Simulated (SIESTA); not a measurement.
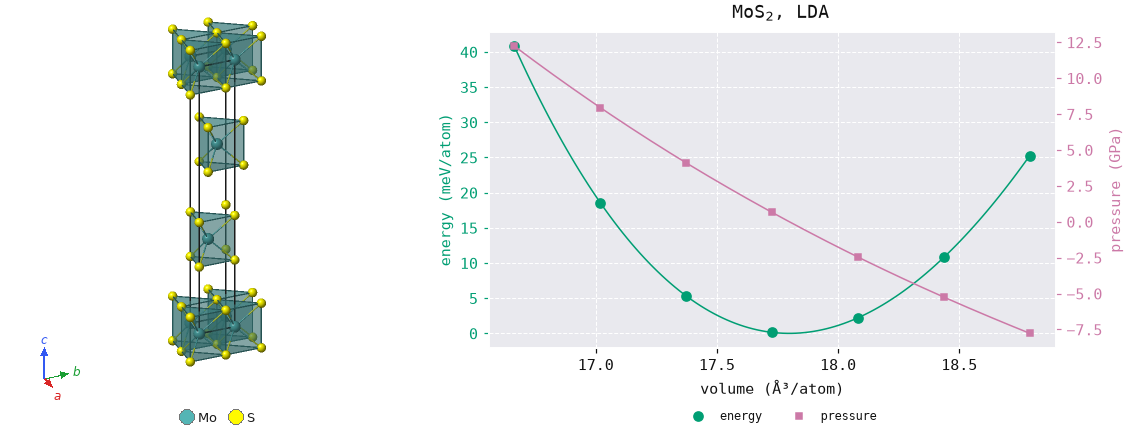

Energy and pressure against volume for MoS₂, space group R3m (No. 160). The conventional cell is drawn beside the plot.

A third-order Birch–Murnaghan fit gives V0 = 17.80 Å³/atom, B0 = 161 GPa and B′ = 4.3. The energy is 40.82 meV/atom at volume 16.66 Å³/atom and 25.28 meV/atom at 18.79 Å³/atom; the lowest computed point is at volume 17.73 Å³/atom (0.15 meV/atom), in a single well. The pressure falls from 12.23 GPa at volume 16.66 Å³/atom to −7.77 GPa at 18.79 Å³/atom, and changes sign near 17.80 Å³/atom.

Computed with SIESTA 5.4.2: DFT in numerical atomic orbitals with pseudopotentials, no spin polarisation; energies at scaled volumes of the given cell, shape and fractions fixed, counted from the fit's minimum, third-order Birch-Murnaghan fit. Level: LDA.

k mesh 10×10×10; occupations Fermi–Dirac; smearing width 0.05 eV; potentials PseudoDojo 0.4 standard, converted to PSML, two zetas on semicore shells; program settings basis DZP, mesh cutoff 800 Ry.

Cell as given: a = 6.415 Å, b = 6.415 Å, c = 6.415 Å, α = 28.52°, β = 28.52°, γ = 28.52°; 3 atoms.

Caveats: mulliken charges mean little with such far-reaching orbitals; the atomic fractions, and in a volume scan the shape, are frozen while scaling, which makes layered, chain and framework solids too stiff.

Wall-clock times with 3 atoms in the input, where recorded: LDA single point (6 runs), 4 to 4.6 min each; LDA equation of state, 30 min. They ran on one thread of Intel Xeon 6975P-C (Granite Rapids). Each time covers all that its run computed. The hosts were shared with other jobs.
